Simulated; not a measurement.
# Ti$_{3}$O$_{5}$: what the fields show

The calculation's input:

```
crystal:
  lattice:
    - [4.8119196188, -1.9249912362, 0.0345598285]
    - [4.8119196188, 1.9249912362, 0.0345598285]
    - [-0.24523718, 0.0, 9.1739732489]
  atoms:
    - { symbol: Ti, position: [0.0568657564, 0.0568657564, 0.3588689326] }
    - { symbol: Ti, position: [0.9431342436, 0.9431342436, 0.6411310674] }
    - { symbol: Ti, position: [0.7774389612, 0.7774389612, 0.2614948663] }
    - { symbol: Ti, position: [0.2225610388, 0.2225610388, 0.7385051337] }
    - { symbol: Ti, position: [0.1339655502, 0.1339655502, 0.0446160036] }
    - { symbol: Ti, position: [0.8660344498, 0.8660344498, 0.9553839964] }
    - { symbol: O, position: [0.957896415, 0.957896415, 0.1526019424] }
    - { symbol: O, position: [0.042103585, 0.042103585, 0.8473980576] }
    - { symbol: O, position: [0.8709501901, 0.8709501901, 0.4427078797] }
    - { symbol: O, position: [0.1290498099, 0.1290498099, 0.5572921203] }
    - { symbol: O, position: [0.2442704437, 0.2442704437, 0.2444038344] }
    - { symbol: O, position: [0.7557295563, 0.7557295563, 0.7555961656] }
    - { symbol: O, position: [0.5861296073, 0.5861296073, 0.3401800136] }
    - { symbol: O, position: [0.4138703927, 0.4138703927, 0.6598199864] }
    - { symbol: O, position: [0.6700325382, 0.6700325382, 0.0538666931] }
    - { symbol: O, position: [0.3299674618, 0.3299674618, 0.9461333069] }
basis:
  ecutwfc: 420
kpoints:
  mp_grid: { grid: [10, 10, 4] }
  band_path:
    path:
      - [[0.0, 0.0, 0.0], [-0.29002251, 0.29002251, 0.0]]
      - [[-0.70997749, -0.29002251, 0.0], [-0.5, -0.5, 0.0], [0.0, 0.0, 0.0], [-0.5, -0.5, 0.5], [-0.7107977, -0.2892023, 0.5]]
      - [[-0.2892023, 0.2892023, 0.5], [0.0, 0.0, 0.5], [0.0, 0.0, 0.0]]
      - [[-0.5, 0.0, 0.5], [0.0, 0.0, 0.0], [-0.5, 0.0, 0.0]]
    npoints: 10
hamiltonian:
  xc: pbesol
scf:
  occupations: { method: gaussian, width: 0.1 }
  n_extra_bands: 40
output:
  forces: true
  stress: true
  eigenvalues: true
  populations: true
  dos: { projected: true, de: 0.02, nscf_kmesh: { grid: [15, 15, 6] } }
  bader: false
  write_density: true
  write_potential: true
  elf: true
  volumetric_format: npy
```

Run with:

```sh
dft run input.yaml --threads 4 --pin off --max-ram 10240MiB --backend cpu --events-out ev --progress --plain --runs-dir out
```

Below, planes, directions and counts refer to the conventional cell (a = 9.62 Å, b = 3.85 Å, c = 9.18 Å, α = 90.00°, β = 91.12°, γ = 90.00°).

Space group C2/m; computed without spin polarisation.

Computed with an electronic-structure code, DFT PBEsol, scalar-relativistic, plane waves, PAW.

Core electrons are frozen (PAW), and the valence fields are smoothed inside the atomic spheres.

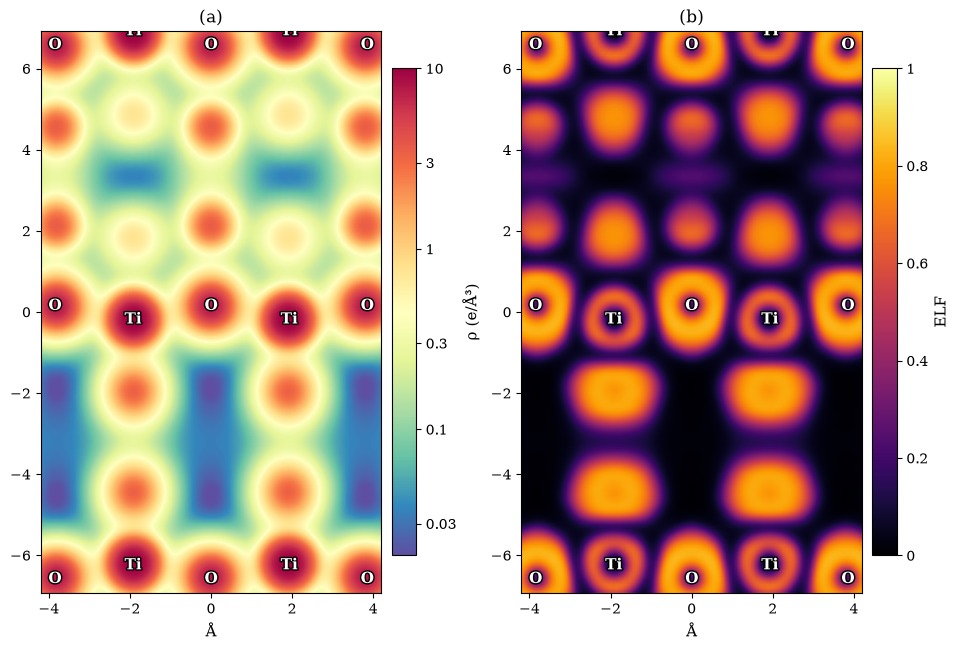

Figure 1. (a) valence electron density; (b) electron localisation function on the (101̄) plane of the conventional cell.

Q: What do the fields say about this system?

A: The section cuts through Ti and O sites. Atoms just off the plane (Ti, 0.6 Å away and O, 0.5 Å away) can leave unmarked features too. Ti–O (1.96 Å): ρ at the midpoint is about 0.69 e/Å³; the ELF peaks at about 0.85 in the valence shell of O, 0.6 Å from its nucleus, and is about 0.20 at the midpoint; no shared electron pair shows on this line. Between the atoms the lowest density in this plane is 0.02 e/Å³. The features right at Ti lie inside the PAW spheres, where the map follows smoothed inner orbitals and isn't to be read closely.

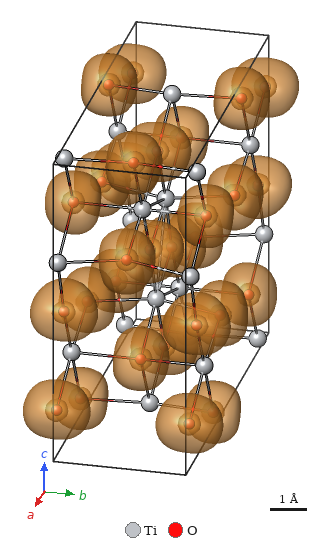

Figure 2. Isosurface of the electron localisation function at 0.65 (orange), seen at an oblique angle. Only the valence region is drawn (cores and ρ < 0.01 e/Å³ removed). Sticks mark near contacts.

Q: Describe the localisation domains.

A: The ELF exceeds this value in 20 regions wrapped around O (the valence shell of each), counted in one cell of 32 atoms. Regions shared between cells count once. Along the contacts the grid gives the following. Ti–O (1.88 Å): the ELF peaks at about 0.80 in the valence shell of O, 0.6 Å from its nucleus, and is about 0.20 at the midpoint: no shared electron pair shows on this line. Ti–Ti (2.69 Å): the ELF is about 0.25 at the midpoint; no shared electron pair shows on this line.

Q: Does the calculation make it a metal, or give it a gap?

A: It has no gap at the Fermi level in this calculation; for some compounds with open d or f shells that is a failure of the functional, or of the magnetic order tried, and not a property.

Run time: a run of the PBEsol single point behind this (16 atoms in its input) took 65 s (wall time) on 4 threads of Intel Xeon 6975P-C (Granite Rapids), with a peak memory of 3.5 GiB. The host was shared, and the program was a development build.
